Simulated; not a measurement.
## GeSb4Te7: a changed input and its effect

System: GeSb4Te7 (12 atoms in the cell).
Method of the first run: DFT PBE, scalar-relativistic, plane waves, PAW, no spin polarisation.

The structure derives from a Materials Project entry. Text and figures count atoms from 1; the logs count them from 0 in places.

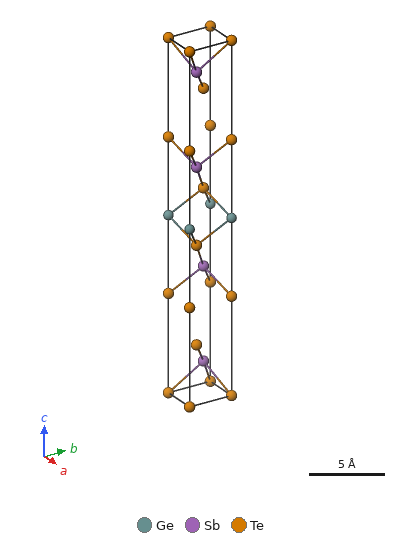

Fig. 1: The input geometry (ball-and-stick view of the cell of the calculation, seen slightly off an axis). An atom can appear more than once, as a periodic image. Near neighbours in the periodic cell (some may lie outside the picture): Ge has 6 Te at 3.02 Å; Sb has 6 Te at 3.02 to 3.21 Å; Te has 3 Sb at 3.02 Å; Te has 3 Ge at 3.02 Å and 3 Sb at 3.21 Å; Te has 6 Sb at 3.20 Å.

## The input, the first run
```yaml
crystal:
  lattice:
    - [4.3204006996, 0.0, 0.0]
    - [-2.1602003498, 3.7415767604, 0.0]
    - [0.0, 0.0, 24.5697561422]
  atoms:
    - { symbol: Ge, position: [0.0, 0.0, 0.5] }
    - { symbol: Sb, position: [0.6666666667, 0.3333333333, 0.9187156008] }
    - { symbol: Sb, position: [0.3333333333, 0.6666666667, 0.3488175095] }
    - { symbol: Sb, position: [0.3333333333, 0.6666666667, 0.0812843992] }
    - { symbol: Sb, position: [0.6666666667, 0.3333333333, 0.6511824905] }
    - { symbol: Te, position: [0.3333333333, 0.6666666667, 0.8491992847] }
    - { symbol: Te, position: [0.6666666667, 0.3333333333, 0.1508007153] }
    - { symbol: Te, position: [0.0, 0.0, 0.7204257125] }
    - { symbol: Te, position: [0.6666666667, 0.3333333333, 0.4310324052] }
    - { symbol: Te, position: [0.3333333333, 0.6666666667, 0.5689675948] }
    - { symbol: Te, position: [0.0, 0.0, 0.0] }
    - { symbol: Te, position: [0.0, 0.0, 0.2795742875] }
basis:
  ecutwfc: 420
kpoints:
  mp_grid: { grid: [12, 12, 2] }
  band_path:
    path:
      - [[0.0, 0.0, 0.0], [0.5, 0.0, 0.0], [0.33333333, 0.33333333, 0.0], [0.0, 0.0, 0.0], [0.0, 0.0, 0.5], [0.5, 0.0, 0.5], [0.33333333, 0.33333333, 0.5], [0.0, 0.0, 0.5]]
      - [[0.5, 0.0, 0.5], [0.5, 0.0, 0.0]]
      - [[0.33333333, 0.33333333, 0.5], [0.33333333, 0.33333333, 0.0]]
    npoints: 10
hamiltonian:
  xc: pbe
scf:
  occupations: { method: gaussian, width: 0.02 }
  n_extra_bands: 30
output:
  forces: true
  stress: true
  eigenvalues: true
  populations: true
  dos: { projected: true, de: 0.02, nscf_kmesh: { grid: [18, 18, 3] } }
  bader: false
  write_density: true
  write_potential: true
  elf: true
  volumetric_format: npy
```

Command:
```bash
dft run input.yaml --threads 4 --pin off --max-ram 10240MiB --backend cpu --events-out ev --progress --plain --runs-dir out
```

Hardware: 4 threads of Intel Xeon @ 2.50GHz (Skylake/Cascade Lake), 189 GiB of memory available, shared host.

## Output, shortened to warnings, some set-up lines, iterations and results (the first run)
```
Basis set: ecut = 420 eV, 7733 PW (Γ), exchange–correlation on 60×60×360 points (8 copies of the dense FFT grid, shifted against one another)
Symmetry: 12 space group operations
k-points: 38 of 288
Initial density: superposition of atomic densities (neutral atoms: chi_scale 0, normalization atom), corrected by the library's trained network
[...]
SCF iter   1: F=—  HF=-79094.118876 eV  |F-HF|=—  |Δ(HF+E_count)|=         —  Δρ=1.18e-3  dr2=3.46e-2  ethr=1.77e-3  ⟨swp⟩=6.6  Hψ=19130  notcnv=0  defer=433
SCF iter   2: F=—  HF=-79094.113646 eV  |F-HF|=—  |Δ(HF+E_count)|=   5.23e-3  Δρ=1.04e-3  dr2=7.40e-2  ethr=1.86e-5  ⟨swp⟩=3.6  Hψ=9377  notcnv=0  defer=884
SCF iter   3: F=—  HF=-79094.110156 eV  |F-HF|=—  |Δ(HF+E_count)|=   3.49e-3  Δρ=4.99e-4  dr2=7.70e-3  ethr=1.86e-5  ⟨swp⟩=2.0  Hψ=4593  notcnv=0  defer=884
SCF iter   4: F=—  HF=-79094.110283 eV  |F-HF|=—  |Δ(HF+E_count)|=   1.27e-4  Δρ=3.01e-4  dr2=1.35e-3  ethr=4.14e-6  ⟨swp⟩=2.0  Hψ=4253  notcnv=0  defer=884
SCF iter   5: F=—  HF=-79094.110366 eV  |F-HF|=—  |Δ(HF+E_count)|=   8.38e-5  Δρ=1.13e-4  dr2=1.23e-4  ethr=7.27e-7  ⟨swp⟩=2.0  Hψ=4350  notcnv=0  defer=884
SCF iter   6: F=—  HF=-79094.110401 eV  |F-HF|=—  |Δ(HF+E_count)|=   3.47e-5  Δρ=5.84e-5  dr2=1.73e-5  ethr=6.60e-8  ⟨swp⟩=2.0  Hψ=4508  notcnv=0  defer=884
SCF iter   7: F=—  HF=-79094.110479 eV  |F-HF|=—  |Δ(HF+E_count)|=   7.75e-5  Δρ=1.76e-5  dr2=2.09e-6  ethr=9.32e-9  ⟨swp⟩=2.4  Hψ=6876  notcnv=0  defer=887
SCF iter   8: F=—  HF=-79094.110480 eV  |F-HF|=—  |Δ(HF+E_count)|=   1.41e-6  Δρ=7.49e-6  dr2=2.79e-7  ethr=1.13e-9  ⟨swp⟩=2.0  Hψ=5231  notcnv=0  defer=887
SCF iter   9: F=-79094.110480 eV  HF=-79094.110480 eV  |F-HF|=2.27e-8  |Δ(HF+E_count)|=   4.18e-7  Δρ=1.84e-6  dr2=1.53e-8  ethr=5.38e-11  ⟨swp⟩=20.5  Hψ=41270  notcnv=0
SCF 1 converged in 9 iterations: F = -79094.110480 eV  dr2 = 1.53e-8
NSCF: frozen V_eff on 93 k-points
NSCF: frozen V_eff on 101 k-points
SCF converged after 9 iterations
Free energy (F): -79094.110480 eV
Harris-Foulkes:  -79094.110480 eV  (|F-HF|=2.27e-8)
Internal energy: -79094.110480 eV  (E = F + TS)
E sigma→0 (E₀):  -79094.110480 eV
Fermi energy:    8.615897 eV
--- Per-component energies (eV) ---
  E_band       = -2777.709366
  E_kinetic    = 2191.623076
  E_local      = -19387.168626  (includes V_loc(G=0)·N_el)
  E_nonlocal   = -314.267932
  E_hartree    = 10417.114444
  E_xc         = -1495.992766
  E_vxc        = -1173.238765  (∫ρ·V_xc dr)
  E_paw        = -52945.702339  (= ΣΔE_a)
  E_vpaw       = -4928.879484  (= ΣTr[D̂ρ^β])
  E_aug_tail   = -0.001029  (compensation charges beyond the density's cutoff)
  E_ewald      = -17559.715308
  E_smearing   = -0.000000  (= −TS)
  E_closure    = -0.000000  (closes the sum)
  Σ components = -79094.110480   (vs F -79094.110480, Δ=0.00e0)
--- Forces (eV/Å), atoms counted from 1 ---
  atom   1  Ge    -0.00000000    -0.00000000     0.00000000
  atom   2  Sb     0.00000000    -0.00000000    -0.00052907
  atom   3  Sb    -0.00000000    -0.00000000     0.00055759
  atom   4  Sb     0.00000000     0.00000000     0.00052907
  atom   5  Sb     0.00000000     0.00000000    -0.00055759
  atom   6  Te    -0.00000000     0.00000000    -0.00060141
  atom   7  Te    -0.00000000    -0.00000000     0.00060141
  atom   8  Te     0.00000000    -0.00000000     0.00153261
  atom   9  Te    -0.00000000     0.00000000     0.00007314
  atom  10  Te     0.00000000    -0.00000000    -0.00007314
  atom  11  Te     0.00000000     0.00000000     0.00000000
  atom  12  Te     0.00000000     0.00000000    -0.00153261
  max |Σ_I F_I| component: 4.63e-18 eV/Å
--- Stress (GPa, compression-positive) ---
        0.004351       0.000000       0.000000
        0.000000       0.004351      -0.000000
        0.000000      -0.000000       0.006808
  P = ⅓ Tr σ = 0.0052 GPa (0.052 kbar)
--- Löwdin populations: 12 sites ---
  site symbol       q [e]
     0     Ge     14.0557
     1     Sb     14.6987
     2     Sb     14.6973
     3     Sb     14.6987
     4     Sb     14.6973
     5     Te     16.1019
     6     Te     16.1019
     7     Te     16.0955
     8     Te     16.0497
     9     Te     16.0497
    10     Te     16.2034
    11     Te     16.0955
  spilling = 0.002444 (of n_electrons = 186.000000)
```

The input of the second run differs as follows (lines with − go, lines with + come):
```diff
-  ecutwfc: 420
+  ecutwfc: 500
-  xc: pbe
+  xc: r2scan
```

What does this change do to the results?

The total energies belong to different methods, so their difference says nothing on which is more stable or more accurate. The gap on the mesh goes from 0.37 to 0.52 eV. The pressure goes from 0.01 to −0.76 GPa. The largest force goes from 0.002 to 0.150 eV/Å. The functional changes from PBE to r2SCAN. The number of SCF iterations is the same. The plane waves at Γ go from 7733 to 10103. On the same kind of shared host the second run took about 1.6 times as long.

## Output, shortened to warnings, some set-up lines, iterations and results (the second run)
```
Basis set: ecut = 500 eV, 10103 PW (Γ), exchange–correlation on 128×128×720 points (64 copies of the dense FFT grid, shifted against one another)
Symmetry: 12 space group operations
k-points: 38 of 288
Initial density: superposition of atomic densities (neutral atoms: chi_scale 0, normalization atom), corrected by the library's trained network
[...]
SCF iter   1: F=—  HF=-79264.448601 eV  |F-HF|=—  |Δ(HF+E_count)|=         —  Δρ=3.81e-3  dr2=1.02e-1  dr2_τ=7.82e-3  ethr=1.77e-3  ⟨swp⟩=6.3  Hψ=18729  notcnv=0  defer=507
SCF iter   2: F=—  HF=-79264.489700 eV  |F-HF|=—  |Δ(HF+E_count)|=   4.11e-2  Δρ=2.07e-3  dr2=1.02e-1  dr2_τ=2.88e-4  ethr=5.46e-5  ⟨swp⟩=3.0  Hψ=7271  notcnv=0  defer=891
SCF iter   3: F=—  HF=-79264.489214 eV  |F-HF|=—  |Δ(HF+E_count)|=   4.85e-4  Δρ=1.49e-3  dr2=7.18e-2  dr2_τ=1.87e-4  ethr=5.46e-5  ⟨swp⟩=3.0  Hψ=4686  notcnv=0  defer=891
SCF iter   4: F=—  HF=-79264.486581 eV  |F-HF|=—  |Δ(HF+E_count)|=   2.63e-3  Δρ=8.08e-4  dr2=4.02e-3  dr2_τ=5.47e-5  ethr=3.86e-5  ⟨swp⟩=2.1  Hψ=5514  notcnv=0  defer=875
SCF iter   5: F=—  HF=-79264.487068 eV  |F-HF|=—  |Δ(HF+E_count)|=   4.87e-4  Δρ=3.27e-4  dr2=9.71e-4  dr2_τ=1.11e-5  ethr=2.16e-6  ⟨swp⟩=2.0  Hψ=4520  notcnv=0  defer=875
SCF iter   6: F=—  HF=-79264.487151 eV  |F-HF|=—  |Δ(HF+E_count)|=   8.30e-5  Δρ=1.41e-4  dr2=8.20e-5  dr2_τ=1.13e-6  ethr=5.22e-7  ⟨swp⟩=2.0  Hψ=4229  notcnv=0  defer=875
SCF iter   7: F=—  HF=-79264.487237 eV  |F-HF|=—  |Δ(HF+E_count)|=   8.63e-5  Δρ=3.74e-5  dr2=6.10e-6  dr2_τ=1.47e-7  ethr=4.41e-8  ⟨swp⟩=2.0  Hψ=5052  notcnv=0  defer=875
SCF iter   8: F=—  HF=-79264.487240 eV  |F-HF|=—  |Δ(HF+E_count)|=   2.99e-6  Δρ=1.41e-5  dr2=7.42e-7  dr2_τ=8.39e-9  ethr=3.28e-9  ⟨swp⟩=2.0  Hψ=5052  notcnv=0  defer=875
SCF iter   9: F=-79264.487240 eV  HF=-79264.487240 eV  |F-HF|=3.96e-8  |Δ(HF+E_count)|=   3.56e-7  Δρ=3.17e-6  dr2=5.93e-8  dr2_τ=8.74e-10  ethr=5.38e-11  ⟨swp⟩=19.6  …
SCF 1 converged in 9 iterations: F = -79264.487240 eV  dr2 = 5.93e-8
NSCF: frozen V_eff on 93 k-points
NSCF: frozen V_eff on 101 k-points
SCF converged after 9 iterations
Free energy (F): -79264.487240 eV
Harris-Foulkes:  -79264.487240 eV  (|F-HF|=3.96e-8)
Internal energy: -79264.487240 eV  (E = F + TS)
E sigma→0 (E₀):  -79264.487240 eV
Fermi energy:    8.635060 eV
--- Per-component energies (eV) ---
  E_band       = -2920.341078
  E_kinetic    = 2185.424524
  E_local      = -19385.430357  (includes V_loc(G=0)·N_el)
  E_nonlocal   = -311.029876
  E_hartree    = 10417.696211
  E_xc         = -1379.741761
  E_vxc        = -1254.107476  (∫ρ·V_xc dr)
  E_paw        = -53234.622789  (= ΣΔE_a)
  E_vpaw       = -5069.975803  (= ΣTr[D̂ρ^β])
  E_aug_tail   = -0.000253  (compensation charges beyond the density's cutoff)
  E_vtau       = 79.393597  (kinetic-family band-sum trace: ∫τ·v_τ [+ j·A + Jᵃ·Aᵃ] dr)
  E_ewald      = -17559.715308
  E_core_change = 2.932370  (= ΣΔE_core)
  E_smearing   = -0.000000  (= −TS)
  E_closure    = -0.000000  (closes the sum)
  Σ components = -79264.487240   (vs F -79264.487240, Δ=0.00e0)
--- Forces (eV/Å), atoms counted from 1 ---
  atom   1  Ge     0.00000000     0.00000000     0.00000000
  atom   2  Sb     0.00000000    -0.00000000    -0.06743310
  atom   3  Sb     0.00000000    -0.00000000    -0.06243736
  atom   4  Sb     0.00000000     0.00000000     0.06743310
  atom   5  Sb     0.00000000     0.00000000     0.06243736
  atom   6  Te     0.00000000     0.00000000     0.15025808
  atom   7  Te    -0.00000000    -0.00000000    -0.15025808
  atom   8  Te    -0.00000000    -0.00000000    -0.14937053
  atom   9  Te     0.00000000     0.00000000     0.01112295
  atom  10  Te    -0.00000000    -0.00000000    -0.01112295
  atom  11  Te     0.00000000     0.00000000     0.00000000
  atom  12  Te     0.00000000     0.00000000     0.14937053
  max |Σ_I F_I| component: 3.32e-18 eV/Å
--- Stress (GPa, compression-positive) ---
       -0.793536      -0.000000       0.000000
        0.000000      -0.793536      -0.000000
        0.000000      -0.000000      -0.685358
  P = ⅓ Tr σ = -0.7575 GPa (-7.575 kbar)
--- Löwdin populations: 12 sites ---
  site symbol       q [e]
     0     Ge     14.0377
     1     Sb     14.6645
     2     Sb     14.6645
     3     Sb     14.6645
     4     Sb     14.6645
     5     Te     16.1188
     6     Te     16.1188
     7     Te     16.1122
     8     Te     16.0686
     9     Te     16.0686
    10     Te     16.2277
    11     Te     16.1122
  spilling = 0.002566 (of n_electrons = 186.000000)
```

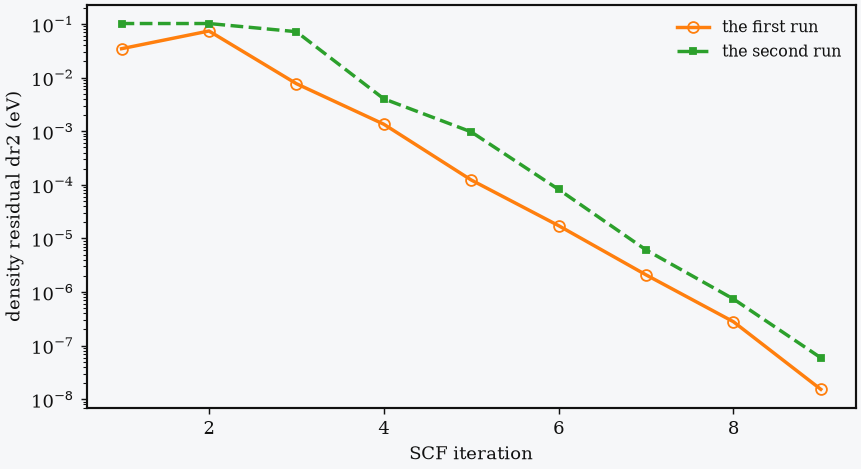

Fig. 2: Convergence of the two runs: density residual dr2 against the SCF iteration. The first run takes 9 iterations in all, and the second run takes 9.

## The two runs side by side

| quantity | the first run | the second run |
| --- | --- | --- |
| outcome | converged | converged |
| free energy per atom (eV) | −6591.1759 | −6605.3739 |
| gap on the mesh (eV) | 0.37 | 0.52 |
| pressure (GPa) | 0.01 | −0.76 |
| largest force (eV/Å) | 0.002 | 0.150 |
| SCF iterations | 9 | 9 |
| irreducible k-points | 38 | 38 |
| plane waves at Γ | 7733 | 10103 |
| wall time (shared host) | 3.8 min | 6.3 min |

For both runs: Spin-orbit coupling is left out, which matters for Sb and Te.
